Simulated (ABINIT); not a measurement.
# Single-point calculation, with input and output: TiO$_{2}$

TiO$_{2}$ (R-3m, 3 atoms in the cell), computed with Kohn-Sham DFT of a periodic cell, LDA, PseudoDojo NC SR LDA v0.4.1 standard, no spin polarisation (ABINIT 10.8.3).

The structure derives from a Materials Project entry.

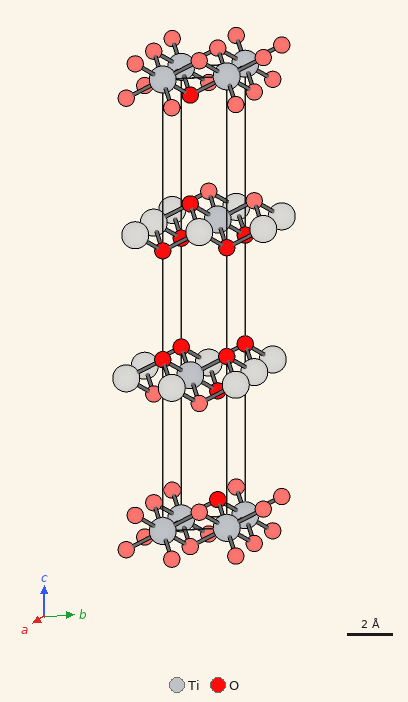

Fig. 1: The structure (ball-and-stick view of the cell 3 times as large as that of the calculation, set on its symmetry axes, seen slightly off an axis; neighbours outside the cell are drawn fainter). An atom can appear more than once, as a periodic image. Near neighbours in the periodic cell (some may lie outside the picture): Ti has 6 O at 1.98 Å; O has 3 Ti at 1.98 Å.

**Input**
```
# Pseudopotentials
pp_dirpath "./"
pseudos "Ti.upf, O.upf"

# Structure
acell 13.5917553365 13.5917553365 13.5917553365
rprim
     0.2081810494     0.1201933849     0.9706771868
    -0.2081810494     0.1201933849     0.9706771868
     0.0000000000    -0.2403867698     0.9706771868
ntypat 2
znucl 22 8
natom 3
typat 1 2 2
xred
     0.0000000000     0.0000000000     0.0000000000
     0.3795330000     0.3795330000     0.3795330000
     0.6204670000     0.6204670000     0.6204670000

# Plane-wave basis
ecut 35.0

# k points
kptopt 1
ngkpt 8 8 8
nshiftk 1
shiftk 0.0 0.0 0.0

# Exchange and correlation
ixc 7

# Bands and occupations
nband 16
occopt 3
tsmear 0.00183747

# SCF cycle
nstep 100
tolvrs 1.0e-10

# Output
iomode 3
prtwf 0
prtden 0
prteig 0
prtebands 0
enunit 2
```

Launch command:
```bash
abinit run.abi > log 2>&1
```

**What the program printed**
```
.Version 10.8.3 of ABINIT
 Symmetries : space group R-3 m (#166); Bravais hR (rhombohedral)
================================================================================
 Values of the parameters that define the memory need of the present run
     intxc =       0    ionmov =       0      iscf =       7    lmnmax =       6
     lnmax =       6     mgfft =      75  mpssoang =       3    mqgrid =    3001
     natom =       3  nloc_mem =       1    nspden =       1   nspinor =       1
    nsppol =       1      nsym =      12    n1xccc =    2501    ntypat =       2
    occopt =       3   xclevel =       1
       mpw =        3647          nfft =      421875          nkpt =          65
================================================================================
================================================================================

--------------------------------------------------------------------------------
------------- Echo of variables that govern the present computation ------------
--------------------------------------------------------------------------------
 -outvars: echo values of preprocessed input variables --------
            acell      1.3591755337E+01  1.3591755337E+01  1.3591755337E+01 Bohr
              amu      4.78800000E+01  1.59994000E+01
             ecut      3.50000000E+01 Hartree
           enunit           2
                       outvar_i_n : Printing only first  50 k-points.
              ixc           7
                       outvar_i_n : Printing only first  50 k-points.
         kptrlatt        8    0    0      0    8    0      0    0    8
          kptrlen      4.52727342E+01
            natom           3
            nband          16
            ngfft          75      75      75
             nkpt          65
            nstep         100
             nsym          12
           ntypat           2
                       prtocc : prtvol=0, do not print more k-points.
           occopt           3
           prtden           0
        prtebands           0
           prteig           0
            prtwf           0
            rprim      2.0818104940E-01  1.2019338490E-01  9.7067718680E-01
                      -2.0818104940E-01  1.2019338490E-01  9.7067718680E-01
                       0.0000000000E+00 -2.4038676980E-01  9.7067718680E-01
          spgroup         166
           tolvrs      1.00000000E-10
           tsmear      1.83747000E-03 Hartree
            typat      1  2  2
                       outvars : Printing only first  50 k-points.
           xangst      0.0000000000E+00  0.0000000000E+00  0.0000000000E+00
                       2.5442203942E-17 -9.8058350151E-19  7.9491794614E+00
                      -2.5442203942E-17  9.8058350151E-19  1.2995453710E+01
            xcart      0.0000000000E+00  0.0000000000E+00  0.0000000000E+00
                       4.8078797489E-17 -1.8530342614E-18  1.5021772108E+01
                      -4.8078797489E-17  1.8530342614E-18  2.4557848393E+01
             xred      0.0000000000E+00  0.0000000000E+00  0.0000000000E+00
                       3.7953300000E-01  3.7953300000E-01  3.7953300000E-01
                       6.2046700000E-01  6.2046700000E-01  6.2046700000E-01
            znucl       22.00000    8.00000

================================================================================

 chkinp: Checking input parameters for consistency.

================================================================================
== DATASET  1 ==================================================================

--- !DatasetInfo
iteration_state: {dtset: 1, }
dimensions: {natom: 3, nkpt: 65, mband: 16, nsppol: 1, nspinor: 1, nspden: 1, mpw: 3647, }
cutoff_energies: {ecut:  35.0, pawecutdg:  -1.0, }
electrons: {nelect:   2.40000000E+01, charge:   0.00000000E+00, occopt:   3.00000000E+00, tsmear:   1.83747000E-03, }
meta: {optdriver: 0, ionmov: 0, optcell: 0, iscf: 7, paral_kgb: 0, }
...

 Exchange-correlation functional for the present dataset will be:
  LDA: Perdew-Wang 92 LSD fit to Ceperley-Alder data - ixc=7
  J.P.Perdew and Y.Wang, PRB 45, 13244 (1992)

 Real(R)+Recip(G) space primitive vectors, cartesian coordinates (Bohr,Bohr^-1):
 R(1)=  2.8295459  1.6336391 13.1932068  G(1)=  0.1767068  0.1020217  0.0252655
 R(2)= -2.8295459  1.6336391 13.1932068  G(2)= -0.1767068  0.1020217  0.0252655
 R(3)=  0.0000000 -3.2672782 13.1932068  G(3)=  0.0000000 -0.2040434  0.0252655
 Unit cell volume ucvol=  3.6591017E+02 bohr^3
 Angles (23,13,12)=  2.40315567E+01  2.40315567E+01  2.40315567E+01 degrees

 getcut: wavevector=  0.0000  0.0000  0.0000  ngfft=  75  75  75
         ecut(hartree)=     35.000   => boxcut(ratio)=   2.04462

--- Pseudopotential description ------------------------------------------------
- pspini: atom type   1  psp file is ./Ti.upf
12 -1012 2 -1 1568                            pspcod,pspxc,lmax,lloc,mmax
     nproj     2     2     2

- pspini: atom type   2  psp file is ./O.upf
12 -1012 2 -1 926                             pspcod,pspxc,lmax,lloc,mmax
     nproj     2     2     1

   6.57475292E+02                                ecore*ucvol(ha*bohr**3)
--------------------------------------------------------------------------------

================================================================================

--- !BeginCycle
iteration_state: {dtset: 1, }
solver: {iscf: 7, nstep: 100, nline: 4, wfoptalg: 0, }
tolerances: {tolvrs: 1.00E-10, }
...

     iter   Etot(hartree)      deltaE(h)  residm     vres2
 ETOT  1  -92.059338448249    -9.206E+01 1.546E-01 7.331E+03
 ETOT  2  -83.453386328701     8.606E+00 1.603E-01 2.220E+05
 ETOT  3  -92.464197805377    -9.011E+00 5.794E-02 1.535E+03
 ETOT  4  -92.488197778962    -2.400E-02 2.716E-02 9.103E+02
 ETOT  5  -92.520757456125    -3.256E-02 1.415E-02 9.395E+01
 ETOT  6  -92.523620881589    -2.863E-03 2.435E-03 3.088E+01
 ETOT  7  -92.524874587740    -1.254E-03 8.827E-03 3.723E-01
 ETOT  8  -92.524843799189     3.079E-05 7.429E-04 1.596E+00
 ETOT  9  -92.524858666574    -1.487E-05 4.485E-04 9.696E-01
 ETOT 10  -92.524883642151    -2.498E-05 6.585E-04 1.262E-01
 ETOT 11  -92.524887029195    -3.387E-06 6.359E-04 1.304E-04
 ETOT 12  -92.524887038450    -9.255E-09 9.786E-04 6.278E-06
 ETOT 13  -92.524887038826    -3.770E-10 6.031E-04 6.246E-07
 ETOT 14  -92.524887038830    -3.112E-12 1.006E-03 6.150E-08
 ETOT 15  -92.524887038848    -1.873E-11 4.731E-04 4.110E-09
 ETOT 16  -92.524887038853    -4.334E-12 8.898E-04 6.519E-11

 At SCF step   16       vres2   =  6.52E-11 < tolvrs=  1.00E-10 =>converged.

 Cartesian components of stress tensor (hartree/bohr^3)
  sigma(1 1)=  3.52093249E-04  sigma(3 2)=  0.00000000E+00
  sigma(2 2)=  3.52093250E-04  sigma(3 1)=  0.00000000E+00
  sigma(3 3)=  2.14876611E-04  sigma(2 1)=  0.00000000E+00

--- !ResultsGS
iteration_state: {dtset: 1, }
comment   : Summary of ground state results
lattice_vectors:
- [  2.8295459,   1.6336391,  13.1932068, ]
- [ -2.8295459,   1.6336391,  13.1932068, ]
- [  0.0000000,  -3.2672782,  13.1932068, ]
lattice_lengths: [  13.59176,   13.59176,   13.59176, ]
lattice_angles: [ 24.032,  24.032,  24.032, ] # degrees, (23, 13, 12)
lattice_volume:   3.6591017E+02
convergence: {deltae: -4.334E-12, res2:  6.519E-11, residm:  8.898E-04, diffor: null, }
etotal    :  -9.25248870E+01
entropy   :   0.00000000E+00
fermie    :   1.20172366E-02
cartesian_stress_tensor: # hartree/bohr^3
- [  3.52093249E-04,   0.00000000E+00,   0.00000000E+00, ]
- [  0.00000000E+00,   3.52093250E-04,   0.00000000E+00, ]
- [  0.00000000E+00,   0.00000000E+00,   2.14876611E-04, ]
pressure_GPa:  -9.0133E+00
xred      :
- [  0.0000E+00,   0.0000E+00,   0.0000E+00, Ti]
- [  3.7953E-01,   3.7953E-01,   3.7953E-01,  O]
- [  6.2047E-01,   6.2047E-01,   6.2047E-01,  O]
cartesian_forces: # hartree/bohr
- [  2.31296463E-18,  -4.20074565E-18,  -0.00000000E+00, ]
- [ -4.59531436E-18,   1.45206929E-18,  -1.69319577E-02, ]
- [  2.28234972E-18,   2.74867636E-18,   1.69319577E-02, ]
force_length_stats: {min:   4.79542172E-18, max:   1.69319577E-02, mean:   1.12879718E-02, }
...

 Integrated electronic density in atomic spheres:
 ------------------------------------------------
 Atom  Sphere_radius  Integrated_density
    1        2.00000          9.42844031
    2        2.00000          6.20369189
    3        2.00000          6.20369189
================================================================================

 ----iterations are completed or convergence reached----

 Mean square residual over all n,k,spin=   44.105E-07; max=  88.977E-05
 reduced coordinates (array xred) for    3 atoms
       0.000000000000      0.000000000000      0.000000000000
       0.379533000000      0.379533000000      0.379533000000
       0.620467000000      0.620467000000      0.620467000000
 rms dE/dt=  1.8239E-01; max dE/dt=  2.2339E-01; dE/dt below (all hartree)
    1       0.000000000000      0.000000000000      0.000000000000
    2       0.223386819683      0.223386819683      0.223386819683
    3      -0.223386819683     -0.223386819683     -0.223386819683

 cartesian coordinates (angstrom) at end:
    1      0.00000000000000     0.00000000000000     0.00000000000000
    2      0.00000000000000    -0.00000000000000     7.94917946135535
    3     -0.00000000000000     0.00000000000000    12.99545370981910

 cartesian forces (hartree/bohr) at end:
    1      0.00000000000000    -0.00000000000000    -0.00000000000000
    2     -0.00000000000000     0.00000000000000    -0.01693195767323
    3      0.00000000000000     0.00000000000000     0.01693195767323
 frms,max,avg= 7.9818014E-03 1.6931958E-02   0.000E+00  0.000E+00  0.000E+00 h/b

 cartesian forces (eV/Angstrom) at end:
    1      0.00000000000000    -0.00000000000000    -0.00000000000000
    2     -0.00000000000000     0.00000000000000    -0.87067627056980
    3      0.00000000000000     0.00000000000000     0.87067627056980
 frms,max,avg= 4.1044073E-01 8.7067627E-01   0.000E+00  0.000E+00  0.000E+00 e/A
 length scales= 13.591755336500 13.591755336500 13.591755336500 bohr
              =  7.192447175366  7.192447175366  7.192447175366 angstroms
 Fermi (or HOMO) energy (hartree) =   0.01202   Average Vxc (hartree)=  -0.29783
 Eigenvalues (hartree) for nkpt=  65  k points:
 kpt#   1, nband= 16, wtk=  0.00195, kpt=  0.0000  0.0000  0.0000 (reduced coord)
  -2.08586   -1.22536   -1.21560   -1.21560   -0.66474   -0.59759   -0.17168   -0.17052
  -0.17052   -0.06092   -0.04448   -0.04448    0.05961    0.05961    0.12234    0.21948
      occupation numbers for kpt#   1
   2.00000    2.00000    2.00000    2.00000    2.00000    2.00000    2.00000    2.00000
   2.00000    2.00000    2.00000    2.00000    0.00000    0.00000    0.00000    0.00000
 prteigrs : prtvol=0 or 1, do not print more k-points.

 Fermi (or HOMO) energy (eV) =   0.32701   Average Vxc (eV)=  -8.10450
 Eigenvalues (   eV  ) for nkpt=  65  k points:
 kpt#   1, nband= 16, wtk=  0.00195, kpt=  0.0000  0.0000  0.0000 (reduced coord)
 -56.75918  -33.34370  -33.07820  -33.07820  -18.08842  -16.26137   -4.67177   -4.64015
  -4.64015   -1.65781   -1.21031   -1.21031    1.62218    1.62218    3.32909    5.97222
 prteigrs : prtvol=0 or 1, do not print more k-points.

--- !EnergyTerms
iteration_state     : {dtset: 1, }
comment             : Components of total free energy in Hartree
kinetic             :  4.48309984795050E+01
hartree             :  6.47171537344329E+01
xc                  : -1.67987425472738E+01
Ewald energy        : -1.62804937659419E+01
psp_core            :  1.79682159772630E+00
local_psp           : -1.66169783134826E+02
non_local_psp       : -4.62084140247533E+00
internal            : -9.25248870388526E+01
'-kT*entropy'       : -3.02888250345723E-14
total_energy        : -9.25248870388527E+01
total_energy_eV     : -2.51773043857998E+03
band_energy         : -1.54193213256745E+01
...

 Cartesian components of stress tensor (hartree/bohr^3)
  sigma(1 1)=  3.52093249E-04  sigma(3 2)=  0.00000000E+00
  sigma(2 2)=  3.52093250E-04  sigma(3 1)=  0.00000000E+00
  sigma(3 3)=  2.14876611E-04  sigma(2 1)=  0.00000000E+00

-Cartesian components of stress tensor (GPa)         [Pressure= -9.0133E+00 GPa]
- sigma(1 1)=  1.03589410E+01  sigma(3 2)=  0.00000000E+00
- sigma(2 2)=  1.03589411E+01  sigma(3 1)=  0.00000000E+00
- sigma(3 3)=  6.32188815E+00  sigma(2 1)=  0.00000000E+00

== END DATASET(S) ==============================================================
================================================================================

 -outvars: echo values of variables after computation  --------
            acell      1.3591755337E+01  1.3591755337E+01  1.3591755337E+01 Bohr
           etotal     -9.2524887039E+01
            fcart      2.3129646346E-18 -4.2007456523E-18 -0.0000000000E+00
                      -4.5953143573E-18  1.4520692920E-18 -1.6931957673E-02
                       2.2823497227E-18  2.7486763604E-18  1.6931957673E-02
            rprim      2.0818104940E-01  1.2019338490E-01  9.7067718680E-01
                      -2.0818104940E-01  1.2019338490E-01  9.7067718680E-01
                       0.0000000000E+00 -2.4038676980E-01  9.7067718680E-01
           strten      3.5209324918E-04  3.5209325017E-04  2.1487661078E-04
                       0.0000000000E+00  0.0000000000E+00  0.0000000000E+00
           xangst      0.0000000000E+00  0.0000000000E+00  0.0000000000E+00
                       2.5442203942E-17 -9.8058350151E-19  7.9491794614E+00
                      -2.5442203942E-17  9.8058350151E-19  1.2995453710E+01
             xred      0.0000000000E+00  0.0000000000E+00  0.0000000000E+00
                       3.7953300000E-01  3.7953300000E-01  3.7953300000E-01
                       6.2046700000E-01  6.2046700000E-01  6.2046700000E-01
 Calculation completed.
```

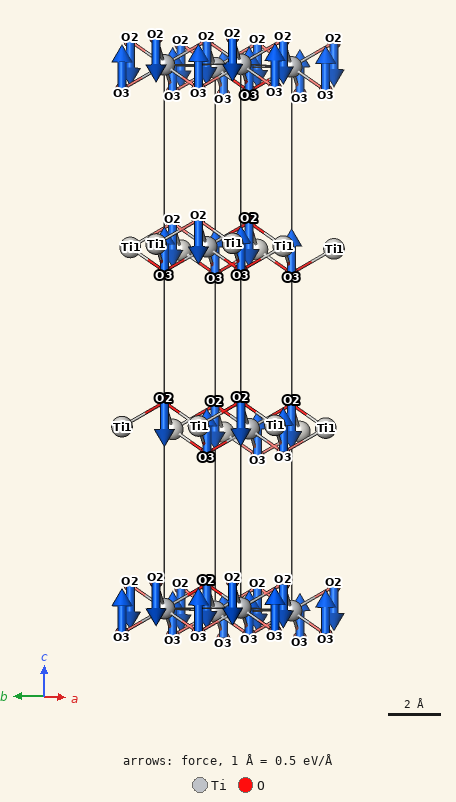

Fig. 2: Forces on the atoms as blue arrows (ball-and-stick view of the cell 3 times as large as that of the calculation, set on its symmetry axes, seen at an oblique angle; neighbours outside the cell are drawn fainter; atoms are numbered from 1 in the order of the input). The largest act on O2, O3 (0.87 eV/Å). The geometry is not a stationary point of this energy.

**Results in brief**

| quantity | value |
| --- | --- |
| outcome | converged |
| space group (tolerance 0.01 Å) | R-3m (166) |
| electrons treated | 24 |
| free energy | −2517.7304 eV |
| Fermi energy | 0.327 eV |
| gap on the k-point mesh | 2.67 eV |
| pressure | −9.01 GPa |
| largest force (length of the vector) | 0.871 eV/Å |
| hardware | 1 thread of AMD EPYC (Zen 3), 64 GiB of memory available, shared host |
| wall time | 10 min |
| peak memory | 0.21 GiB |

**Notes**

Points of doubt noted for this run: cutoff too low for stress. The cell is under a tension of 9.0 GPa at this level, so it is not at its volume of zero pressure.
